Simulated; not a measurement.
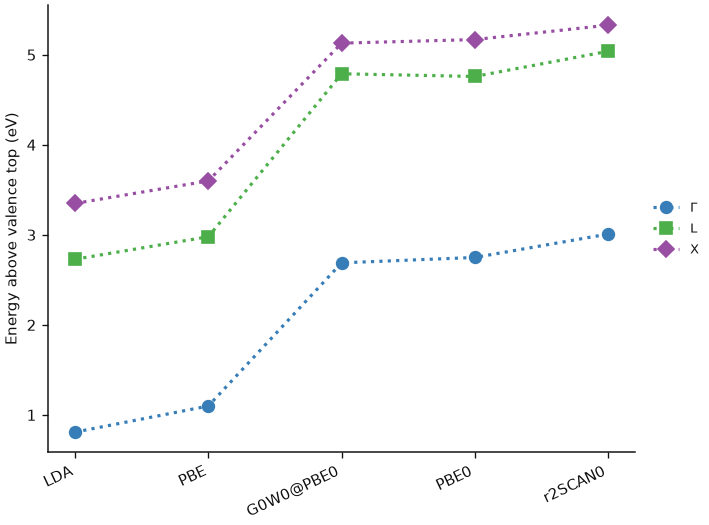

Lowest conduction level at each named k point, counted from the valence-band top at Γ, by several methods on one cell of zincblende CdS, space group F-43m, 2 atoms in the primitive cell, relaxed with r2SCAN; cubic a = 5.878 Å. All runs are without spin-orbit coupling and carry no moments.

```
   method  program  Γ (eV)  L (eV)  X (eV)
      LDA  unnamed    0.81    2.73    3.35
      PBE  unnamed    1.10    2.98    3.60
G0W0@PBE0  unnamed    2.69    4.79    5.13
     PBE0  unnamed    2.75    4.76    5.17
  r2SCAN0  unnamed    3.01    5.04    5.33
```

### Estimate the G0W0@PBE values. It was run as: PBE, built-in PAW set, 6×6×6 k mesh, 420 eV cutoff, fixed occupations, G0W0 with empty bands 151, screening cutoff 120 eV and frequency treatment contour deformation.

It starts from PBE, whose row gives 1.10 eV at Γ. G0W0@PBE gives 1.84 eV at Γ, 3.88 eV at L and 4.26 eV at X, which is +0.74 eV from PBE at Γ.

### Does G0W0@PBE shift these levels rigidly from PBE?

The shifts are +0.74 eV at Γ, +0.90 eV at L and +0.66 eV at X: a spread of 0.24 eV on a mean of 0.77 eV, so one shift describes them only roughly.

### How do the methods rank at Γ?

From low to high: LDA 0.81, PBE 1.10, G0W0@PBE 1.84, G0W0@PBE0 2.69, PBE0 2.75, r2SCAN0 3.01 eV. Too close to rank are G0W0@PBE0 against PBE0.

Settings. LDA: built-in PAW set, 8×8×8 k mesh, 420 eV cutoff, fixed occupations. PBE: built-in PAW set, 8×8×8 k mesh, 420 eV cutoff, Fermi-Dirac smearing of 0.02 eV. G0W0@PBE0: PBE0, built-in PAW set, 6×6×6 k mesh, 420 eV cutoff, fixed occupations, G0W0 with empty bands 376, screening cutoff 220 eV and frequency treatment contour deformation. PBE0: built-in PAW set, 6×6×6 k mesh, 420 eV cutoff, fixed occupations. r2SCAN0: built-in PAW set, 6×6×6 k mesh, 500 eV cutoff, fixed occupations.

These are six of the 11 methods that were run on this cell. The usual form of CdS is wurtzite, though both occur. LDA, G0W0@PBE0, PBE0 and r2SCAN0: the PAW data sets were made with another functional. LDA, GGA and most meta-GGA functionals understate gaps. G0W0@PBE and G0W0@PBE0: the filled d shell of Cd makes GW gaps converge slowly, so they lie under their value at the basis limit. G0W0@PBE and G0W0@PBE0: the k mesh is thin for GW. PBE0 and r2SCAN0: the k mesh is thin for exact exchange. The GW runs differ in bands or cutoffs. The GW values are at finite bands, cutoffs and mesh, short of the basis limit.

Run times: 6 timed runs behind this (inputs of 2 atoms) took 1.1 to 31 s of wall time each (median 18 s), on 2 to 4 threads of AMD EPYC 7R13 (Zen 3), plus one NVIDIA H100 GPU for 4 of the runs. Among them: LDA single point, 1.1 s on 2 threads; PBE band structure, 1.4 s on 2 threads; PBE0 single point, 19 s on one NVIDIA H100 GPU, with 2 threads; r2SCAN0 single point, 25 s on one NVIDIA H100 GPU, with 2 threads. This isn't a like-for-like benchmark. The hosts were shared, so the times are rough. The program was a development build.
